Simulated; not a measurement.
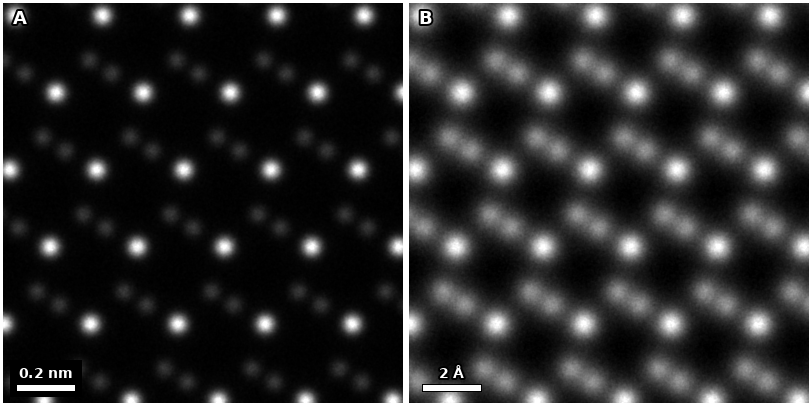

Two simulated images of the same area of MoS2 (R3m, No. 160) along [211], with a probe of 0.50 Å. One is incoherent Z contrast (Z^1.7 per atom), the other the projected potential of neutral atoms blurred by the probe (iDPC-like, thin sample). Brightness is counted from the darkest point of the image. Shot noise was added. Structure: coordinates from a relaxation with DFT PBE+D3(BJ), scalar-relativistic, plane waves, PAW.

**Which panel is which, and how can one tell?**

A is the Z-contrast image and B the potential image. The columns of 1 S per repeat reach about 20 % of the brightest peak (1 Mo) in A but about 55 % in B, mainly since the potential grows much more slowly with atomic number.
